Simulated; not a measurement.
VO2 (space group P4_2/mnm, No. 136): the geometry relaxed with the program, DFT PBE, scalar-relativistic, plane waves, PAW.

```cif
data_structure
_symmetry_space_group_name_H-M 'P4_2/mnm'
_symmetry_Int_Tables_number 136
_cell_length_a 4.5835
_cell_length_b 4.5835
_cell_length_c 2.8384
_cell_angle_alpha 90.000
_cell_angle_beta 90.000
_cell_angle_gamma 90.000
_cell_volume 59.63
loop_
_atom_site_label
_atom_site_type_symbol
_atom_site_symmetry_multiplicity
_atom_site_Wyckoff_symbol
_atom_site_fract_x
_atom_site_fract_y
_atom_site_fract_z
_atom_site_occupancy
V1 V 2 a 0.00000 0.00000 0.00000 1
O1 O 4 f 0.29999 0.29999 0.00000 1
```

Bonds are taken as O–V below 2.2 Å; no other contact counts. Atoms with one bond or none are removed and atoms with two bonds are replaced by edges, until no such atom is left.

What net does this leave?

The result is a binodal (3,6)-connected, three-periodic net: O is a 3-connected node; V is a 6-connected node, in the ratio 2:1. It is the rtl net, known from rutile. It is a single net, without interpenetration.

| node | links | point symbol | coordination sequence |
| --- | --- | --- | --- |
| O | 3 | 4·6² | 3 14 19 62 51 |
| V | 6 | 4²·6¹⁰·8³ | 6 10 38 34 102 |

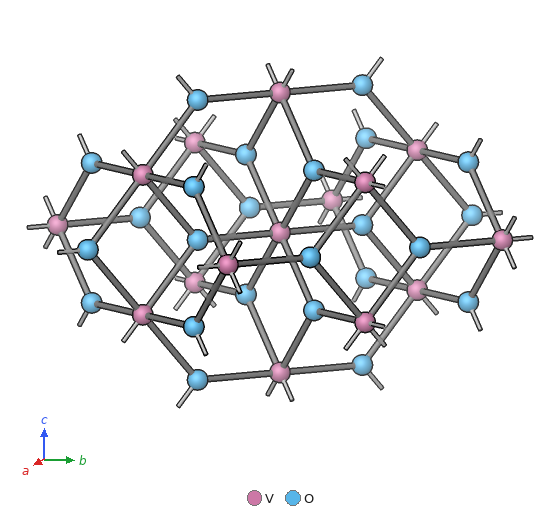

Nodes are coloured by topological kind. Short stubs are edges that leave the cut-out.

Timing: a run of the PBE cell relaxation behind this (6 atoms in its input) took 3.2 min of wall time on one thread of Intel Xeon Platinum 8488C (Sapphire Rapids). Launch command: `dft run input.yaml --threads 1 --pin off --max-ram 2560MiB --backend cpu --events-out ev --progress --plain --runs-dir out`. The host was shared with other jobs. The program was a development build.
